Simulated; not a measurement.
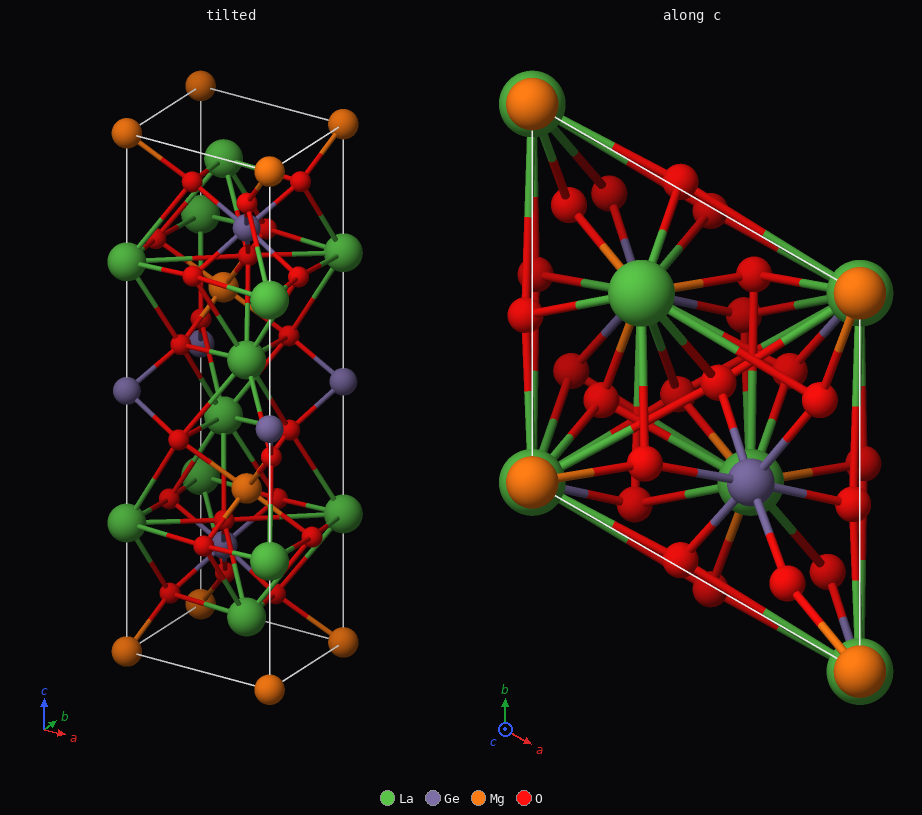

Drawn in the ball-and-stick manner and seen slightly off an axis and along the c axis. The lines enclose the conventional unit cell; boundary atoms appear with their images. Cell: a = 5.56 Å, b = 5.56 Å, c = 13.45 Å, α = 90.00°, β = 90.00°, γ = 120.00°.

The geometry is that of a structure as deposited in the Crystallography Open Database, scaled to 102.7 % of the listed volume, without relaxation. A calculation with the program used it as input.

What structure is drawn here?

Its composition is La₂MgGeO₆. The atoms follow space group R3 (No. 146); the Bravais lattice is rhombohedral (trigonal R). Counting shared atoms by their share gives 6 La, 3 Mg, 3 Ge, 18 O, or 30 atoms. With all contacts inside bonding distance counted, the coordination numbers are La 12, Mg 6, Ge 6 and O 6.

Run with DFT, PAW plane waves, PBE and these settings: a 420 eV plane-wave basis, k-points about 0.23 Å⁻¹ apart, Fermi-Dirac smearing of 0.1 eV, no spin polarisation.

What is the electronic character?

An insulator at this level, with a gap of 4.11 eV on the k-mesh.

What are the atomic charges by Bader's partition?

La +2.08 e; Mg +1.73 e; Ge +2.44 e; O -1.39 e.

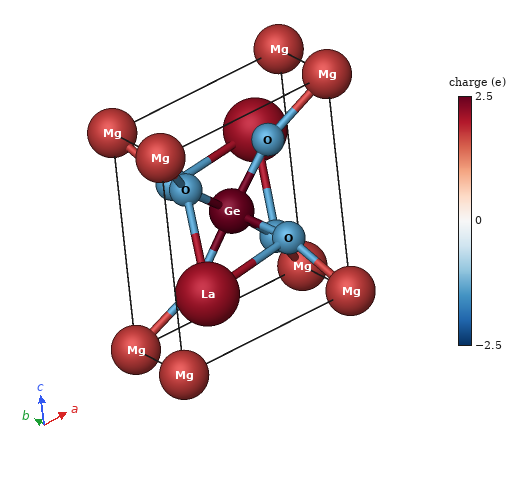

The atoms coloured by those charges. The run's cell of 10 atoms is drawn, so axes and origin can differ from the first picture.

Does this geometry sit at a stationary point of the energy?

No. The largest force is 1.29 eV/Å, on O. The pressure is 1.6 GPa, so the cell would expand. The stress isn't hydrostatic: its largest component is 2.9 GPa in size.

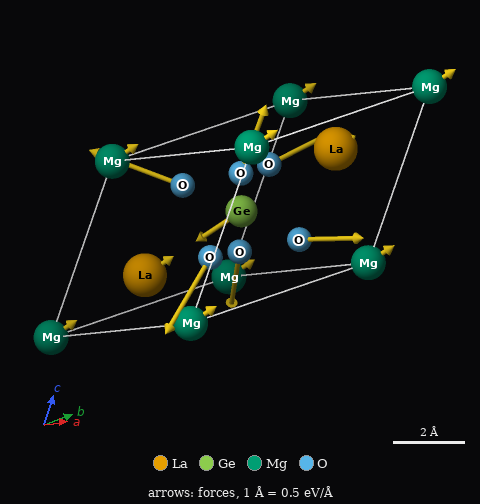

The forces as arrows. The run's cell of 10 atoms is drawn, so axes and origin can differ from the first picture.

The run behind this (10 atoms in its input) needed 2.3 min of wall time on one thread (processor not recorded). The program was a development build.
